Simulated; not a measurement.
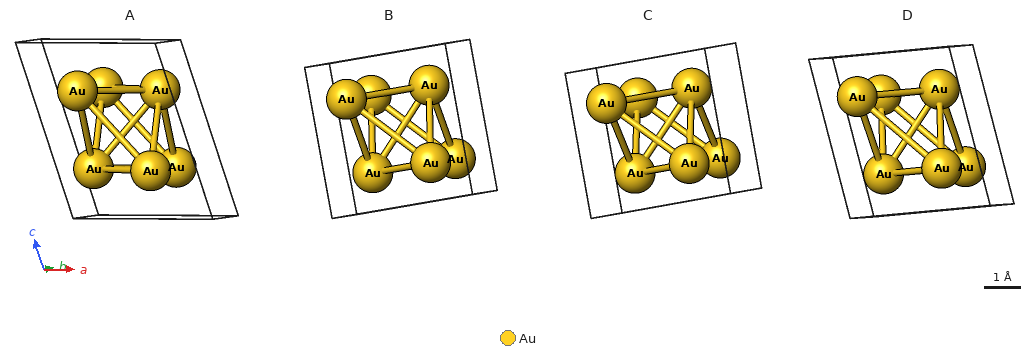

4 geometries from one relaxation of crystalline Au (set up in P-1) (coarse preliminary run), in shuffled order. The picture is a ball-and-stick view of the larger cell on standard axes (2 times the calculation's cell), seen from a free direction.

The calculation used DFT PBEsol, scalar-relativistic, plane waves, PAW. Settings: plane-wave cutoff 420 eV; k-point mesh 8 × 8 × 4; occupations gaussian; smearing width 0.1 eV; no spin polarisation; cell and atoms relaxed; force threshold 0.05 eV/Å; at most 80 steps.

> Put them in the order of the run, from the start to the converged end.

A, D, B, C. They are steps 0, 5, 9, 26, at +163 meV per atom, +38.3 meV per atom, +7.0 meV per atom relative to the last. The largest moves relative to the cell, 0.34 Å, are those of Au atoms. The drawn cell changes as follows: a 3.976 → 4.012 Å (+0.9 %), b 3.994 → 4.134 Å (+3.5 %), c 5.191 → 4.128 Å (−20.5 %), α 90.3° → 89.9°, β 108.5° → 90.0°, γ 89.9° → 86.1°; the volume changes by −12.6 %. Among the contacts that change: Au–Au 4.443 → 2.877 Å, Au–Au 3.719 → 2.919 Å, Au–Au 3.670 → 2.921 Å, Au–Au 3.052 → 2.880 Å. Within 0.06 Å the space group is C2/m at the start and C2/m at the end; at a tighter tolerance it can be lower. After 17 accepted moves (26 points after the start) the energy has fallen by 163 meV per atom. Largest force component: 0.15 eV/Å at the start, 0.012 eV/Å at the end. The pressure goes from −8.32 to 0.02 GPa. The line search rejected the trial steps at points 1, 7, 10, 13, 15, 21, 23 of the run, counted from 0. The SCF was repeated twice at an unchanged geometry on a basis and grid sized afresh for the cell, which shifted the energy by 0.6 meV per atom at most. Cost: 2.3 min on 1 thread of Intel(R) Xeon(R) Platinum 8375C CPU @ 2.90GHz (Ice Lake), on a shared host, peak memory 0.43 GiB.
